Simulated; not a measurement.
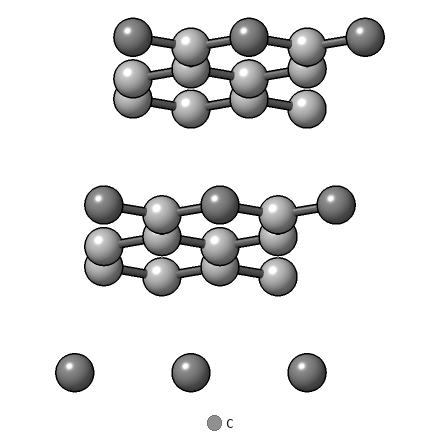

The system is Cu on a C(111) slab cut from the Fmmm phase, its upper half relaxed before the scan (24 atoms of substrate and one adsorbate in a 2 × 2 cell); the picture shows it without the atoms that are moved over the map. 
- Cu is moved over the surface cell at a fixed height above a rigid substrate; the origin of the map has the adsorbate above C21; the height is held at 2.50 Å.
- Places are given modulo a cell vector. The map is drawn in real space over the plane of the surface.
- The scan uses a 4 × 4 grid.
- Places are given in fractions of the 1 × 1 surface cell.
- All energies are given in eV relative to the lowest grid point.
- Energies and slopes of some neighbouring points disagree (a jump in structure or state, or too coarse a mesh). The magnetic moment jumps between some neighbouring points. At a fixed height the lowest place need not be the adsorption site.
- Level of theory: DFT PBE+D3(BJ), scalar-relativistic, plane waves, PAW. Settings: cutoff 420 eV, k-mesh 6×4×1, gaussian smearing 0.05 eV, spin-polarised.

Range: position of Cu25 along the first surface vector from 0.00 to 0.75; position of Cu25 along the second surface vector from 0.00 to 0.75.

> What will the energy surface look like?

The lowest grid point is at the top site over a surface C atom, (0/4, 0/4) of the cell vectors. The highest grid point, the trough between two rows of top atoms, (0/4, 2/4) of the cell vectors, lies 1.17 eV above the lowest. At the lowest point the adsorbate has 1 C at 2.50 Å as nearest neighbours, at the highest 2 C at 3.08 Å.

```csv
"second ↓, first →",0/4,1/4,2/4,3/4
3/4,0.62,0.60,1.04,0.80
2/4,1.17,0.96,1.12,1.06
1/4,0.41,0.70,0.48,0.48
0/4,0.00,0.48,0.28,0.34
```

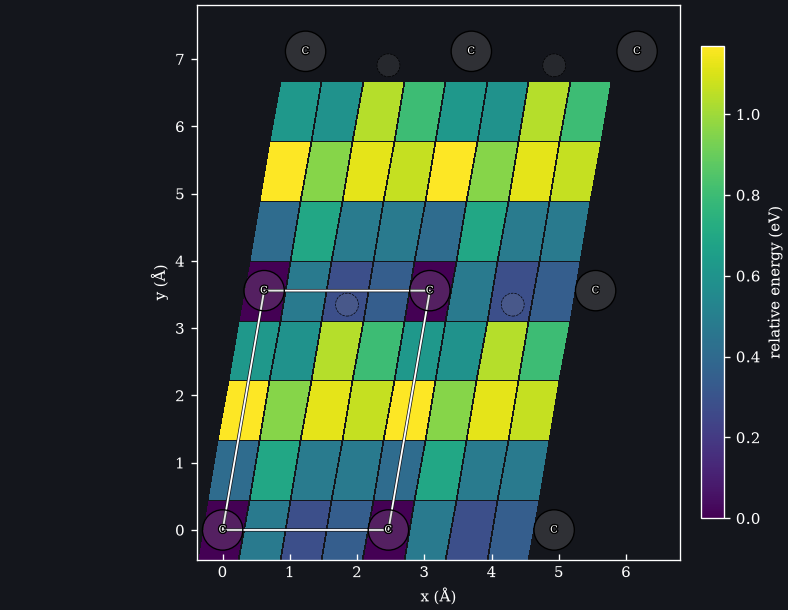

The picture shows one coloured cell a grid point, labelled circles for the atoms of the top layer and small ones for the second layer, the outline of one cell of the 2 × 2 shown.

Each point was launched as `dft run input.yaml --threads 4 --pin off --max-ram 12288MiB --backend cpu --events-out ev --progress --plain --runs-dir out`. The whole map (16 points run) took 69 min on 4 threads of Arm Neoverse V1, with other jobs on the host.

PAW datasets: the set soft_1.
